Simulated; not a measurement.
Consider NbP.

Input file:

```
crystal:
  lattice:
    - [-1.6731146522, 1.6731146522, 5.717413033]
    - [1.6731146522, -1.6731146522, 5.717413033]
    - [1.6731146522, 1.6731146522, -5.717413033]
  atoms:
    - { symbol: Nb, position: [0.5000094769, 0.5000094769, 0.0] }
    - { symbol: Nb, position: [0.2500094769, 0.7500094769, 0.5] }
    - { symbol: P, position: [0.0826190931, 0.0826190931, 0.0] }
    - { symbol: P, position: [0.8326190931, 0.3326190931, 0.5] }
basis:
  ecutwfc: 420
  ecutrho_ratio: 4
kpoints:
  mp_grid: { grid: [14, 14, 14] }
  band_path:
    path:
      - [[0.0, 0.0, 0.0], [0.0, 0.0, 0.5], [0.25, 0.25, 0.25], [0.0, 0.5, 0.0], [0.0, 0.0, 0.0], [0.5, 0.5, -0.5], [0.2714088, 0.7285912, -0.2714088]]
      - [[-0.2714088, 0.2714088, 0.2714088], [0.0, 0.0, 0.0]]
      - [[0.0, 0.0, 0.5], [-0.0428176, 0.0428176, 0.5]]
      - [[0.5, 0.5, -0.0428176], [0.5, 0.5, -0.5]]
    npoints: 14
hamiltonian:
  xc: pbe
scf:
  occupations: { method: gaussian, width: 0.05 }
  n_extra_bands: 15
output:
  forces: true
  stress: true
  eigenvalues: true
  populations: true
  dos: { projected: true, de: 0.02, nscf_kmesh: { grid: [21, 21, 21] } }
  bader: true
  write_density: true
  write_potential: true
  elf: true
  volumetric_format: npy
```

Command:

```sh
dft run input.yaml --threads 4 --pin off --max-ram 7168MiB --backend cpu --events-out ev --progress --plain --runs-dir out
```

Below, planes, directions and counts refer to the conventional cell (a = 3.35 Å, b = 3.35 Å, c = 11.43 Å, α = 90.00°, β = 90.00°, γ = 90.00°).

Space group I4₁md; a structure from a database of computed crystals, not necessarily the ambient phase; started from the NbP prototype, which need not be the ambient phase.

The calculation used an electronic-structure code, DFT PBE, scalar-relativistic, plane waves, PAW.

**What will maps of the valence pseudo-density and electron localisation function show?**

Nb–P (2.54 Å): ρ at the midpoint is about 0.43 e/Å³; the ELF peaks at about 0.80 in the valence shell of P, 0.8 Å from its nucleus, and is about 0.35 at the midpoint.
Bader's partition of the density gives Nb +1.15 and P −1.15 e.

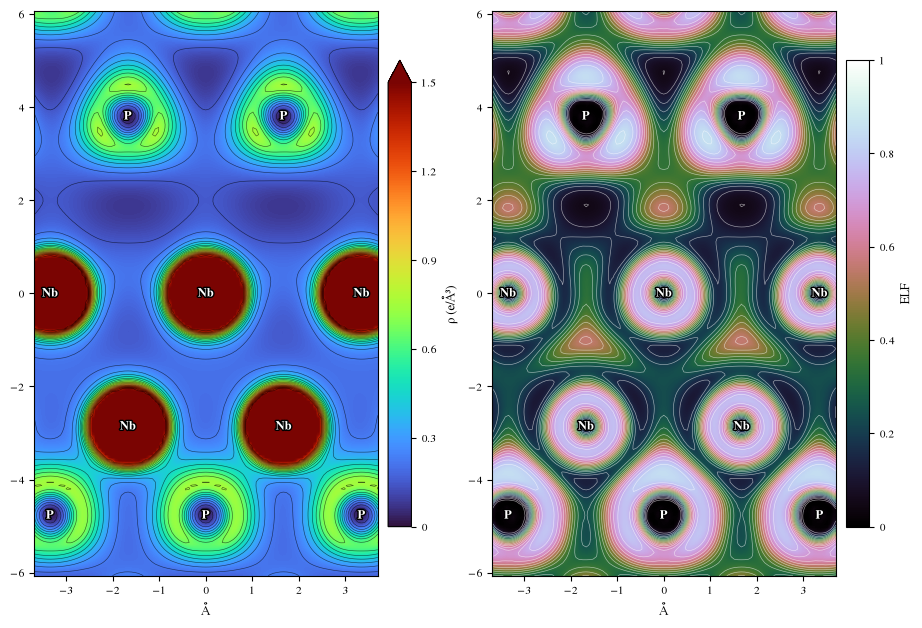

Computed valence pseudo-density and electron localisation function on the (010) plane of the conventional cell, in this order. 

In a PAW calculation such maps are meaningful between the atoms, not at the nuclei.

Cost: the PBE single point behind this (4 atoms in its input) needed 75 s (wall time) on 4 threads of Arm Neoverse V1, with a peak memory of 1.1 GiB. The host was shared, and the program was a development build.
